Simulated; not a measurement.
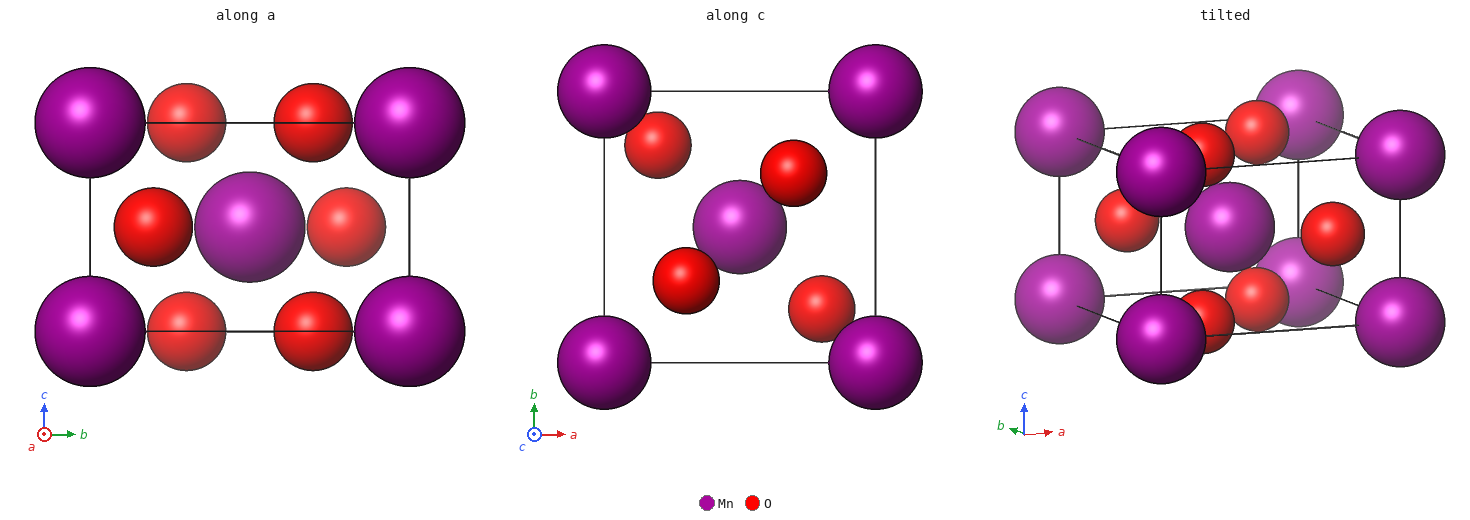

The figure gives a spheres-only picture of the atoms, viewed along the a axis, along the c axis and slightly off an axis. Atoms at the boundary of the conventional unit cell (the box) are drawn once for each face, edge or corner they touch.

Determine the stoichiometry.

Answer. MnO2. The cell holds 2 Mn, 4 O, counting shared atoms by their share.

Which Bravais lattice does it have?

Answer. Primitive tetragonal.

State the space group and its number.

Answer. P4_2/mnm (No. 136), with Mn on 2a and O on 4f.

Starting structure: a structure as deposited in the Crystallography Open Database. Earlier steps of the study may have refined or changed the cell and positions. It was run through an electronic-structure code as a DFT input.

At this level of theory the cell isn't at rest (compressed, at 10 GPa), so its distances can differ from those at equilibrium, the more so the softer the solid.

A run of the PBE+U single point behind this (6 atoms in its input) took 13 s (wall time) on one thread of Arm Neoverse V1, with a peak memory of 0.4 GiB. The host was shared, and the program was a development build.
